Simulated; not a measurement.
# TiCo$_{2}$: 5 runs along one coordinate

System: TiCo$_{2}$ (I4₁/amd, 6 atoms in the cell).
Method: DFT PBEsol, scalar-relativistic, plane waves, PAW, no spin polarisation.

The 5 runs differ only in the geometry, by a strain of the cell at fixed fractional positions. Against run 3, the strain is εxx = η and εyy = η. The structure derives from an entry of the Crystallography Open Database.

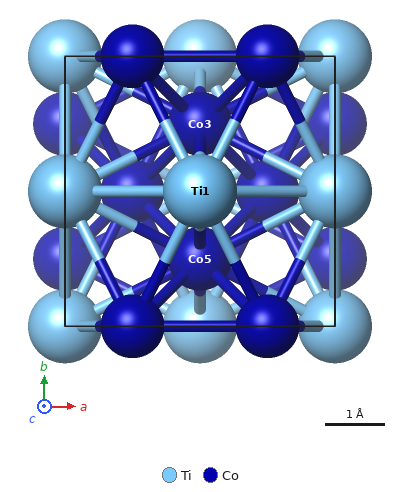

Figure 1. The structure of run 3 (ball-and-stick view of the cell 2 times as large as that of the calculation, set on its symmetry axes, along the c axis; atoms are numbered from 1 in the order of the input). An atom can appear more than once, as a periodic image.

## Input of run 3
```yaml
crystal:
  lattice:
    - [0.0, 3.2763183196, 3.014212854]
    - [3.2763183196, 0.0, 3.014212854]
    - [3.2763183196, 3.2763183196, 0.0]
  atoms:
    - { symbol: Ti, position: [0.5, 0.5, 0.5] }
    - { symbol: Ti, position: [0.75, 0.75, 0.75] }
    - { symbol: Co, position: [0.125, 0.125, 0.125] }
    - { symbol: Co, position: [0.625, 0.125, 0.125] }
    - { symbol: Co, position: [0.125, 0.125, 0.625] }
    - { symbol: Co, position: [0.125, 0.625, 0.125] }
basis:
  ecutwfc: 420
kpoints:
  mp_grid: { grid: [12, 12, 12] }
hamiltonian:
  xc: pbesol
scf:
  occupations: { method: gaussian, width: 0.15 }
output:
  forces: true
  stress: true
  eigenvalues: true
```

Command:
```bash
dft run input.yaml --threads 2 --pin off --max-ram 5120MiB --backend cpu --events-out ev --progress --plain --runs-dir out
```

Run 2 differs from it as follows:
```diff
-    - [0.0, 3.2763183196, 3.014212854]
-    - [3.2763183196, 0.0, 3.014212854]
-    - [3.2763183196, 3.2763183196, 0.0]
+    - [0.0, 3.1452655868, 3.014212854]
+    - [3.1452655868, 0.0, 3.014212854]
+    - [3.1452655868, 3.1452655868, 0.0]
```

## Results, with one run withheld

| run | strain parameter η (%) | free energy per atom, from the lowest run given (meV) | pressure (GPa) |
| --- | --- | --- | --- |
| 1 | −8.0000 | 582.01 | 99.50 |
| 2 | −4.0000 | ? | ? |
| 3 | 0.0000 | 34.61 | 24.13 |
| 4 | 4.0000 | 0.00 | 2.85 |
| 5 | 8.0000 | 65.12 | −11.56 |

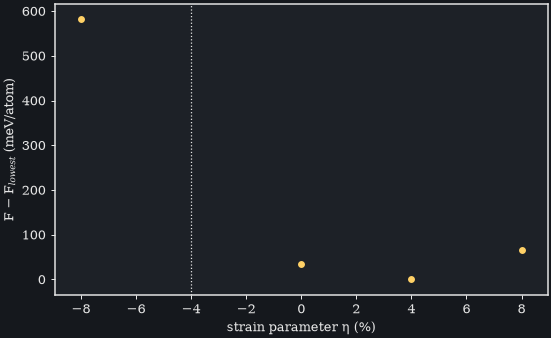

Figure 2. Free energy per atom of the runs given; the dotted line marks run 2.

What should run 2 give?

A quadratic polynomial in the coordinate, fitted to the 4 runs given, misses them by at most 13.02 meV per atom. With x = η − 1.0000, it reads F = 16.862 − 23.123 x + 4.3878 x² (meV per atom). At run 2 it gives 242.17 meV per atom, and the run itself gives 209.98. The fit has its minimum at η = 3.6349 %.

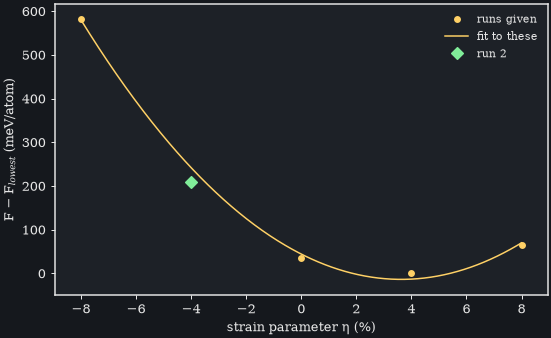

Figure 3. The fit and the withheld run.

## Output, shortened to warnings, some set-up lines, iterations and results (run 2)
```
Basis set: ecut = 420 eV, 1187 PW (Γ), exchange–correlation on 60×60×60 points (8 copies of the dense FFT grid, shifted against one another)
Symmetry: 16 space group operations
k-points: 163 of 1728
Initial density: superposition of atomic densities (neutral atoms: chi_scale 0, normalization atom), corrected by the library's trained network
[...]
SCF iter   1: F=—  HF=-25320.313576 eV  |F-HF|=—  |Δ(HF+E_count)|=         —  Δρ=3.13e-2  dr2=3.20e-1  ethr=1.77e-3  ⟨swp⟩=4.5  Hψ=28144  notcnv=0
SCF iter   2: F=—  HF=-25320.265693 eV  |F-HF|=—  |Δ(HF+E_count)|=   4.79e-2  Δρ=5.83e-3  dr2=1.09e-2  ethr=3.48e-4  ⟨swp⟩=2.1  Hψ=14382  notcnv=0  defer=431
SCF iter   3: F=—  HF=-25320.262917 eV  |F-HF|=—  |Δ(HF+E_count)|=   2.78e-3  Δρ=2.06e-3  dr2=1.47e-3  ethr=1.19e-5  ⟨swp⟩=2.0  Hψ=10102  notcnv=0  defer=431
SCF iter   4: F=—  HF=-25320.262244 eV  |F-HF|=—  |Δ(HF+E_count)|=   6.73e-4  Δρ=4.98e-4  dr2=1.21e-4  ethr=1.60e-6  ⟨swp⟩=2.0  Hψ=12232  notcnv=0  defer=431
SCF iter   5: F=—  HF=-25320.262245 eV  |F-HF|=—  |Δ(HF+E_count)|=   9.20e-7  Δρ=3.34e-4  dr2=5.05e-5  ethr=1.32e-7  ⟨swp⟩=2.2  Hψ=12882  notcnv=0  defer=431
SCF iter   6: F=—  HF=-25320.262268 eV  |F-HF|=—  |Δ(HF+E_count)|=   2.31e-5  Δρ=4.61e-5  dr2=5.67e-7  ethr=5.49e-8  ⟨swp⟩=2.0  Hψ=9832  notcnv=0  defer=431
SCF iter   7: F=—  HF=-25320.262268 eV  |F-HF|=—  |Δ(HF+E_count)|=   1.59e-7  Δρ=2.56e-5  dr2=2.33e-7  ethr=1.09e-10  ⟨swp⟩=8.5  Hψ=39496  notcnv=0
SCF iter   8: F=-25320.262268 eV  HF=-25320.262268 eV  |F-HF|=4.72e-9  |Δ(HF+E_count)|=   1.75e-8  Δρ=3.46e-6  dr2=6.35e-9  ethr=1.09e-10  ⟨swp⟩=4.0  Hψ=26014  notcnv=0
SCF 1 converged in 8 iterations: F = -25320.262268 eV  dr2 = 6.35e-9
SCF converged after 8 iterations
Free energy (F): -25320.262268 eV
Harris-Foulkes:  -25320.262268 eV  (|F-HF|=4.72e-9)
Internal energy: -25320.185660 eV  (E = F + TS)
E sigma→0 (E₀):  -25320.223964 eV
Entropy (-TS):   -0.076608 eV (-12.768 meV/atom)
Fermi energy:    22.195765 eV
--- Per-component energies (eV) ---
  E_band       = -873.658031
  E_kinetic    = 2420.180484
  E_local      = -12850.084738  (includes V_loc(G=0)·N_el)
  E_nonlocal   = 1836.952544
  E_hartree    = 5557.695182
  E_xc         = -844.914189
  E_vxc        = -1088.452207  (∫ρ·V_xc dr)
  E_paw        = -7983.100788  (= ΣΔE_a)
  E_vpaw       = -2307.636175  (= ΣTr[D̂ρ^β])
  E_aug_tail   = 0.000461  (compensation charges beyond the density's cutoff)
  E_ewald      = -13457.947063
  E_core_change = 1.032446  (= ΣΔE_core)
  E_smearing   = -0.076608  (= −TS)
  E_closure    = 0.000000  (closes the sum)
  Σ components = -25320.262268   (vs F -25320.262268, Δ=0.00e0)
--- Forces (eV/Å), atoms counted from 1 ---
  atom   1  Ti     0.00000000    -0.00000000     0.00000000
  atom   2  Ti     0.00000000    -0.00000000     0.00000000
  atom   3  Co     0.00000000    -0.00000000     0.00000000
  atom   4  Co     0.00000000     0.00000000    -0.00000000
  atom   5  Co     0.00000000    -0.00000000     0.00000000
  atom   6  Co     0.00000000     0.00000000     0.00000000
  max |Σ_I F_I| component: 8.67e-19 eV/Å
--- Stress (GPa, compression-positive) ---
       50.896254       0.000000       0.000000
        0.000000      50.896254       0.000000
        0.000000       0.000000      63.341812
  P = ⅓ Tr σ = 55.0448 GPa (550.448 kbar)
```

Notes: The run has no spin polarisation, so a magnetic state may lie lower.

Time and hardware: 5 timed runs behind this (PBEsol single point; inputs of 6 atoms) took 6.9 to 22 s of wall time each (median 19 s), on 2 threads of Arm Neoverse V1. The hosts were shared with other jobs. The program was a development build.
